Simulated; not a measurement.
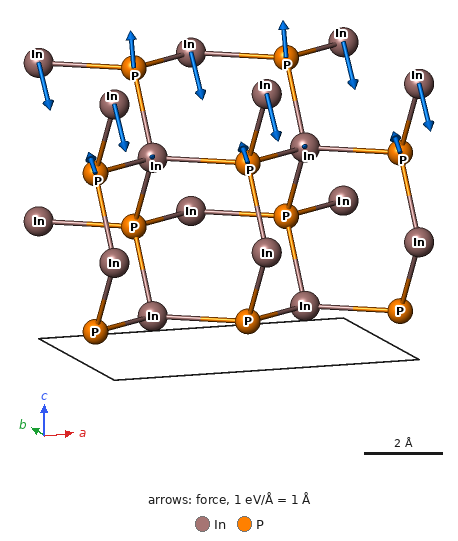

Starting geometry of a slab of composition InP (cut from the F-43m phase) with the computed forces as blue arrows. A ball-and-stick model of the 2 × 1 repeat of the cell, outlined in the plane, without the vacuum, seen slightly off an axis.

Case: clean slab, lower half held. The slab is the (1 1 0) face of InP. 4 atoms are held fixed.

Method: DFT PBEsol, scalar-relativistic, plane waves, PAW.

Input file:
```yaml
crystal:
  lattice:
    - [4.1565024049, 0.0, 0.0]
    - [0.0, 5.878182073, 0.0]
    - [0.0, 0.0, 23.2347536073]
  atoms:
    - { symbol: In, position: [0.5, 0.5, 0.3658312949] }
    - { symbol: P, position: [0.0, 0.25, 0.3658312949] }
    - { symbol: In, position: [0.0, 0.0, 0.4552770983] }
    - { symbol: P, position: [0.5, 0.75, 0.4552770983] }
    - { symbol: In, position: [0.5, 0.5, 0.5447229017] }
    - { symbol: P, position: [0.0, 0.25, 0.5447229017] }
    - { symbol: In, position: [0.0, 0.0, 0.6341687051] }
    - { symbol: P, position: [0.5, 0.75, 0.6341687051] }
basis:
  ecutwfc: 420
kpoints:
  mp_grid: { grid: [7, 5, 1] }
hamiltonian:
  xc: pbesol
scf:
  occupations: { method: gaussian, width: 0.05 }
output:
  forces: true
  eigenvalues: true
  write_density: true
  write_potential: true
  elf: true
  volumetric_format: npy
relax:
  adjacent_minimum: "off"
  f_tol: 0.03
  max_steps: 70
  constraints: [{ sites: [0, 1, 2, 3] }]
efield:
  axis: 3
  dipole_correction: true
  ramp_width: 0.04
```

Command:
```bash
dft run input.yaml --threads 4 --pin off --max-ram 10240MiB --backend cpu --events-out ev --progress --plain --runs-dir out
```

> Is this structure relaxed? If not, where do the atoms go?

It isn't relaxed: the largest force vector, on In7, is 1.42 eV/Å. The final displacements follow the starting forces only in part (cosine between the two patterns 0.84). The energy falls by 0.522 eV per cell of the calculation in 4 geometry steps. Largest force component left free by the constraints: 1.1 eV/Å at the start, 0.016 eV/Å at the end. In7 moves most: 0.56 Å at 42° to the normal (−c side). Largest moves by element: In 0.56 Å, P 0.27 Å. The cell doesn't change. Among the contacts that change: P4–In5 2.545 → 2.611 Å, P6–In7 2.545 → 2.499 Å, In7–P8 2.545 → 2.507 Å, In3–P6 2.545 → 2.573 Å. Among the angles between lasting bonds that change: In5–P8–In7 109.5° → 92.0°, In3–P6–In7 109.5° → 95.6°, P6–In7–P8 109.5° → 122.8°.
